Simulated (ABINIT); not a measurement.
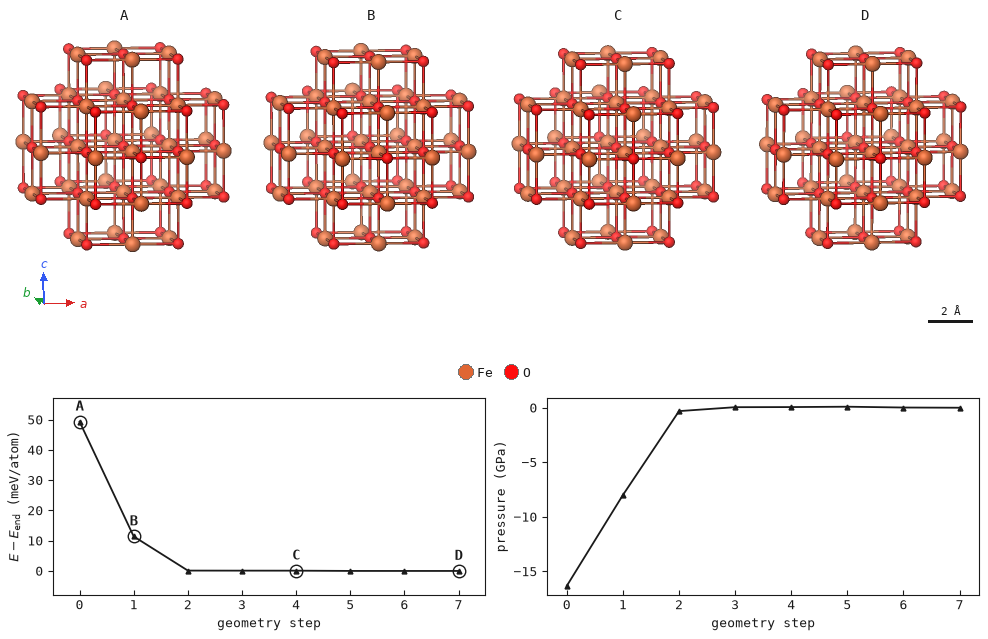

Frames of a relaxation of crystalline FeO (set up in R-3m), marked on the history of the run. A ball-and-stick model of the larger cell on standard axes (4 times the calculation's cell), seen slightly off an axis.

The run lets cell and atoms move.

Theory: Kohn-Sham DFT of a periodic cell, LDA, JTH PAW LDA v2.0 (ABINIT 10.8.3).

Input
```
# Pseudopotentials
pp_dirpath "./"
pseudos "Fe.LDA_PW-JTH.xml, O.LDA_PW-JTH.xml"

# Structure
acell 3*1.0
rprim
     2.8701555377     1.6570850723     4.7613110177
    -2.8701555377     1.6570850723     4.7613110177
     0.0000000000    -3.3141701446     4.7613110177
ntypat 2
znucl 26 8
natom 2
typat 1 2
chkprim 0
chksymtnons 0
tolsym 1.0e-6
xred
            0.0            0.0            0.0
            1/2            1/2            1/2

# Plane-wave basis
ecut 26.0
pawecutdg 48.0
ecutsm 0.5

# k points
kptopt 1
ngkpt 8 8 8
nshiftk 1
shiftk 0.0 0.0 0.0

# Exchange and correlation
ixc 7

# Bands and occupations
nband 16
occopt 3
tsmear 0.05 eV

# Spin
nsppol 2
spinat
     0.0000000000     0.0000000000     3.0000000000
     0.0000000000     0.0000000000     0.0000000000

# SCF cycle
nstep 80
tolvrs 1.0e-10

# Output
iomode 3
prteig 0
prtebands 0
prtwf 0
prtden 0

# Relaxation
ionmov 2
optcell 2
ntime 50
tolmxf 2.0e-5
dilatmx 1.08
```

Command:
```bash
mpirun --bind-to none -np 4 abinit run.abi > log 2>&1
```

Question: What happens along the run?

Answer: The energy falls by 49.4 meV per atom in 7 geometry steps. All forces vanish by symmetry, so only the cell relaxes. Pressure: −16.32 GPa at the start and 0.00 GPa at the end. The atoms keep their places relative to the cell (all moves are under 0.005 Å). The drawn cell changes as follows: a = b = c 4.319 → 4.182 Å (−3.2 %), α 89.4° → 90.0°, β 90.6° → 90.0°, γ 90.6° → 90.0°; the volume changes by −9.2 %. Among the contacts that change: Fe–O 2.159 → 2.091 Å. Within 0.06 Å the space group is Fm-3m at the start and Fm-3m at the end; at a tighter tolerance it can be lower. Cost: 2.4 min on 4 threads of Arm Neoverse V2, on a shared host, peak memory 0.44 GiB. From step 0 to 1: volume −4.9 %, energy −37.9 meV per atom. From step 1 to 4: volume −4.5 %, energy −11.3 meV per atom. From step 4 to 7: energy −0.1 meV per atom.

```tsv
step	E − E(0), meV/atom	pressure, GPa	volume, Å³/atom
0	0.00	-16.32	10.067
1	-37.95	-8.00	9.573
2	-49.23	-0.31	9.155
3	-49.25	0.05	9.139
4	-49.26	0.06	9.138
5	-49.35	0.10	9.138
6	-49.35	0.02	9.142
7	-49.35	0.00	9.143
```

Limits of the set-up: only the magnetic order of this start and cell was tried (total moment 3.8 μB per cell).
